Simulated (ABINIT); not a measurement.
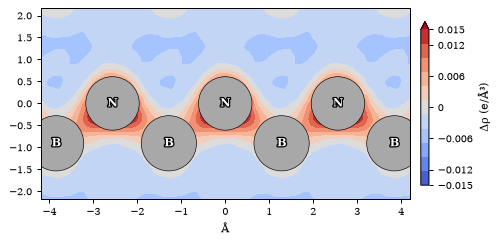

BN. Difference of the valence pseudo-densities of two functionals at the same geometry, on the (11̄0) plane of the calculation cell: one of PBE and PBEsol less the other.

Both computed with ABINIT (plane waves, PAW), on the same k-point mesh. Grey discs cover the atomic cores.

Question: Which was subtracted from which, and what does the map show?

Answer: It is PBE less PBEsol. Against PBEsol, PBE gives less density in the space between the atoms (−0.004 e/Å³ on average) and a change of +0.009 e/Å³ at the midpoint of B–N.

Time and hardware: of two timed runs behind this (inputs of 2 atoms), the shorter took 17 s of wall time and the longer 22 s, on one thread of Arm Neoverse V1. The hosts were shared with other jobs, which can slow a run.
